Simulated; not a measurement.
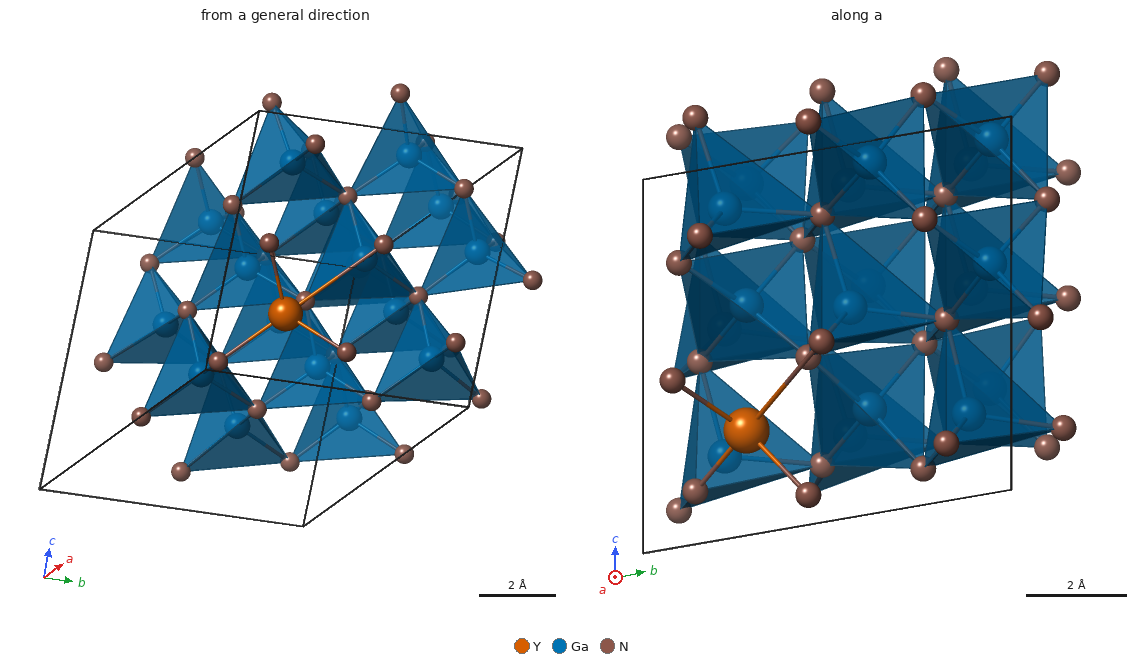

Polyhedral model, viewed from a general direction and along the a axis. The frame is the simulation cell; atoms at its boundary are shown with their periodic copies. Some neighbours outside the box are added.

Cell constants: a = 7.653 Å, b = 7.653 Å, c = 7.653 Å, α = 78.22°, β = 78.22°, γ = 78.22°.

A stick is drawn for Ga–N up to 2.46 Å, N–Y up to 3.39 Å (cut-off distances).

The composition is YGa17N18.

Which of the Bravais lattices applies?

Answer. Rhombohedral (trigonal R) lattice; the crystal system is trigonal.

How many neighbours does Ga have, and of what kind?

Answer. Each Ga has four N in a tetrahedral arrangement at about 1.9 to 2.0 Å.

In how many dimensions do the bonds extend?

Answer. The bonds build a three-dimensional framework.

Origin of the cell: a structure listed in the Materials Project, repeated into a supercell with a point defect put in. The atoms were relaxed in a fixed cell with the program, DFT PBE, scalar-relativistic, plane waves, PAW.

Time and hardware: the PBE relaxation behind this (36 atoms in its input) took 70 s of wall time on 4 threads of Intel Xeon 6975P-C (Granite Rapids), with a peak memory of 2.1 GiB. The host was shared, and the program was a development build.
